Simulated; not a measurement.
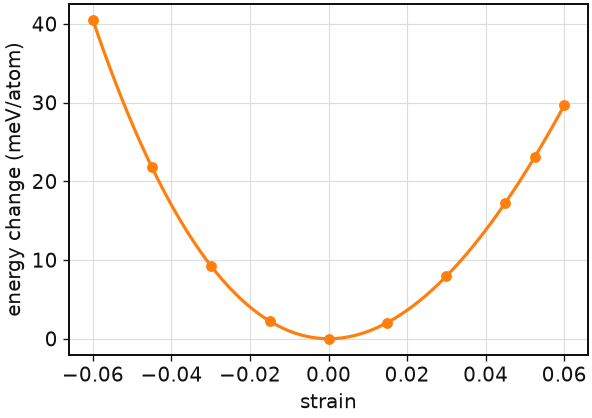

The picture above shows the energy change against strain for CoSi₂, space group Fm-3m (No. 225).

The given structure:
```xyz
3
Lattice="0.0000 2.6799 2.6799 2.6799 0.0000 2.6799 2.6799 2.6799 0.0000" Properties=species:S:1:pos:R:3 pbc="T T T"
Co    0.0000    0.0000    0.0000
Si    1.3400    1.3400    1.3400
Si    4.0199    4.0199    4.0199
```

Computed with an electronic-structure code: homogeneous strain of a crystal along one Voigt pattern with engineering shear, fractional coordinates fixed, by plane-wave density functional theory with PAW datasets, free energies less that of the undisturbed cell, pressure positive in compression; scalar-relativistic. Level: PBE, no spin polarisation.

```
       setting                                                          value
   wave cutoff                                                         420 eV
        k mesh                                                       16×16×16
   occupations                                                       Gaussian
smearing width                                                        0.15 eV
       k shift                                         (0, 0, 0) (mesh steps)
         start                                                        relaxed
strain pattern  (0, 1, 0, 0, 0, 0) (xx yy zz yz xz xy with engineering shear)
```

From this curve and the settings, what does the calculation give for the tensile stress summed over the strain pattern and pressure at the same points?

The tensile stress summed over the strain pattern rises from −18.3 GPa at strain −0.0600 to 11.5 GPa at 0.0600, and changes sign near 0.000. The pressure falls from 13.1 GPa at strain −0.0600 to −8.9 GPa at 0.0600, and changes sign near 0.000.

```csv
strain,tensile stress summed over the strain pattern (GPa),pressure (GPa)
-0.0600,-18.3,13.1
-0.0450,-12.9,9.3
-0.0300,-8.1,5.9
-0.0150,-3.8,2.8
0.0000,0.0,0.0
0.0150,3.4,-2.6
0.0300,6.4,-4.9
0.0450,9.1,-7.0
0.0525,10.3,-8.0
0.0600,11.5,-8.9
```

Note: no spin polarisation, a magnetic state may lie lower.

Timing: 10 of the runs behind this (PBE single point; inputs of 3 atoms) needed 5.2 to 13 s of wall time each (median 9.6 s), on one thread of AMD EPYC 7R43 (Zen 3). Launch command: `dft run input.yaml --threads 1 --pin off --max-ram 2560MiB --backend cpu --events-out ev --progress --plain --runs-dir out`. The hosts were shared with other jobs. The program was a development build.
